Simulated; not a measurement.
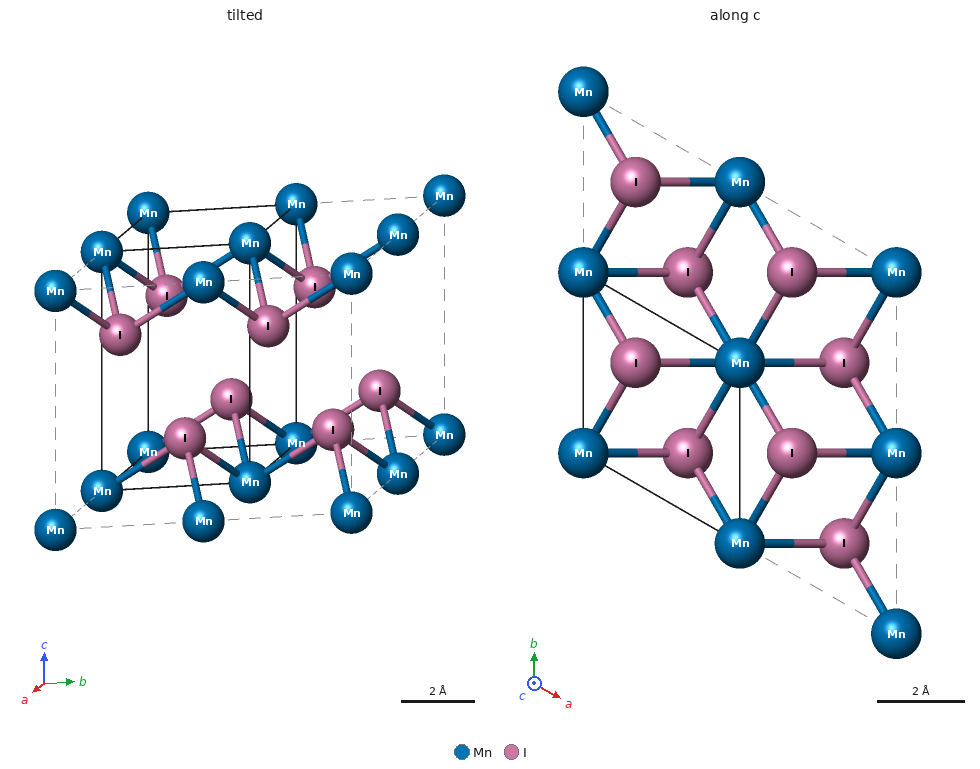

A ball-and-stick rendering, viewed slightly off an axis and along the c axis. 2×2×1 cells are drawn; the solid outline is the conventional unit cell. Cell: a = 4.160 Å, b = 4.160 Å, c = 6.820 Å, α = 90.00°, β = 90.00°, γ = 120.00°.

Caption:

- Composition: MnI$_{2}$.
- It is primitive hexagonal, space group P-3m1 (No. 164).
- Among the common structure types it is cadmium iodide (CdI₂, 1T) type.
- One cell contains 1 Mn, 2 I, 3 atoms in all.
- Mn is linked to six I in an octahedral arrangement at about 2.9 Å. Each I atom has three Mn in a trigonal pyramidal arrangement at about 2.9 Å around it.
- The contacts within bonding distance build MnI2 layers parallel to (001).

Origin of the cell: a structure as deposited in the Crystallography Open Database. Earlier steps of the study may have refined or changed the cell and positions. The program was used for an electronic-structure calculation on it.

The run behind this (3 atoms in its input) took 12 s of wall time on 2 threads of Arm Neoverse V1, with a peak memory of 0.48 GiB. The host was shared, and the program was a development build.
